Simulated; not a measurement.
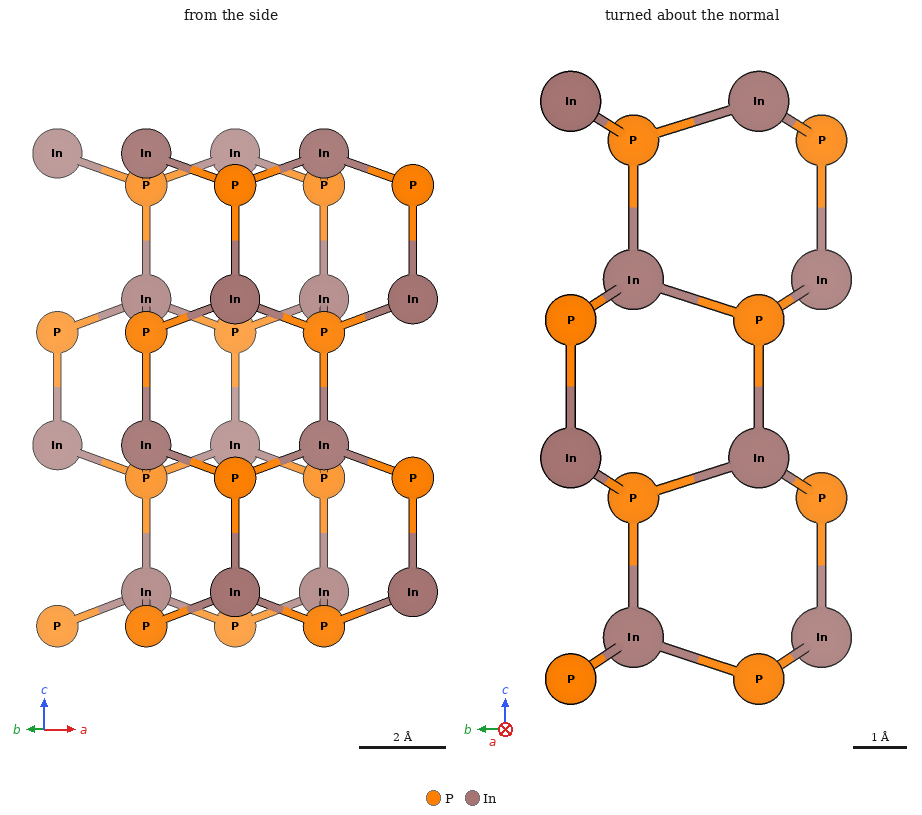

A ball-and-stick picture of a periodic slab, seen from the side and turned about the normal. The surface normal points up in side views; the vacuum is left out. 2×2 cells are drawn in the plane, with atoms at the edges repeated.

The cell holds 4 In, 4 P. The slab was cut from bulk InP (P6_3mc).

What do the upper and lower surfaces expose?

The top face ends in In, the bottom face in P. The faces differ, so the slab can carry a dipole.

What is its extent along the surface normal?

About 11 Å from the lowest to the highest atom.

What is the order of the atomic planes, starting from the top?

Eight planes: In / P / In / P / In / P / In / P.

What facet is shown?

(0 0 1).

Run with an electronic-structure code, DFT r2SCAN, scalar-relativistic, plane waves, PAW and these settings: plane-wave cutoff 500 eV, k-point mesh 9×9×1, Gaussian smearing of 0.05 eV, no spin polarisation.

How large is the work function at the top and at the bottom?

3.32 eV at the top and 6.37 eV at the bottom.

Starting structure: a structure based on an entry of the Materials Project, from which, or from its relaxed cell, a slab was cut. The atoms were relaxed in a fixed cell with DFT r2SCAN, scalar-relativistic, plane waves, PAW.

Run time: the r2SCAN relaxation behind this (8 atoms in its input) took 10 min (wall time) on one thread of Intel Xeon at 2.5 GHz (Skylake/Cascade Lake), with a peak memory of 1.4 GiB. The command was `dft run input.yaml --threads 1 --pin off --max-ram 2560MiB --backend cpu --events-out ev --progress --plain --runs-dir out`. The host was shared with other jobs. The program was a development build.
